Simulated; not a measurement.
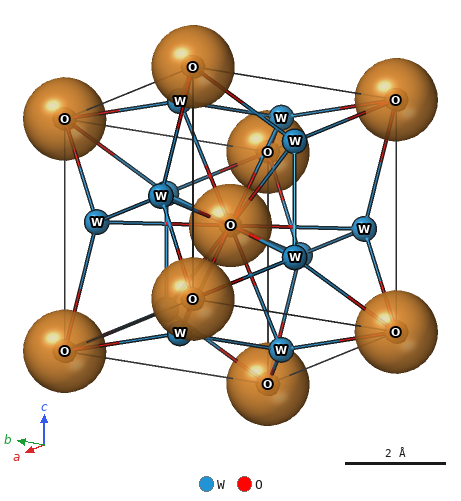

*W$_{3}$O. Isosurface of the ELF at 0.6 (orange), seen at an oblique angle. Only the valence region is drawn (cores and ρ < 0.01 e/Å³ removed). Sticks mark near contacts.*

Space group Pm-3n; a cell that goes back to a database of computed crystals (as listed there, or changed since), not necessarily the ambient phase.

All numbers below come from DFT PBEsol, scalar-relativistic, plane waves, PAW.

Core electrons are frozen (PAW), and the valence fields are smoothed inside the atomic spheres.

**Describe the localisation domains.**

At this value the surface marks out two regions wrapped around O (the valence shell of each), counted in one cell of 8 atoms. Any copies at cell faces, edges or corners count once.

Values along some short contacts:
W–W (2.42 Å): the ELF is about 0.40 at the midpoint. W–O (2.70 Å): the ELF is about 0.10 at the midpoint; no localised pair shows between them.

The PBEsol single point behind this (8 atoms in its input) took 16 s of wall time on 2 threads of Arm Neoverse N1, with a peak memory of 0.49 GiB. The host was shared with other jobs. The program was a development build.
